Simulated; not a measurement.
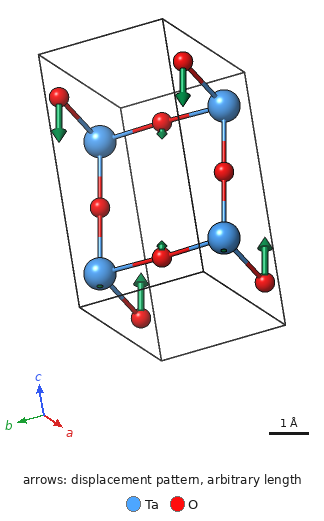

Lattice vibrations of solid Ta2O5, space group P2/m (No. 10), at the zone centre. The optical levels lie at 23i, 64, 83, 100, 157, 161, 203, 212, 244, 268, 310, 362, 483, 502, 521, 541, 665, 848 cm⁻¹. One mode is drawn. The green arrows are the displacements of the atoms (eigenvector over the root of the mass), of arbitrary overall length and sign. A ball-and-stick model of the cell of the calculation, seen from a free direction.

The calculation used DFT PBEsol, scalar-relativistic, plane waves, PAW. Set-up: plane-wave cutoff 420 eV; k-point mesh 8 × 8 × 4; occupations fixed; no spin polarisation.

Frequencies are those without the non-analytic (LO–TO) term.

### To which level does it belong?

The level at 483 cm⁻¹. This is the A_g mode, optical level 13 of 18, counted from below (1 lower level is imaginary, so the structure is unstable), Raman-active by symmetry. The O (1g) atoms stay at rest; all motion is along [1 0 2]; atoms of one kind move against one another, with no net shift of any sublattice; the kinetic energy is shared as O 95 %, Ta 5 %.

Time and hardware: the PBEsol phonon run behind this took 2.5 min of wall time on 4 threads (processor not recorded). The program was a development build.
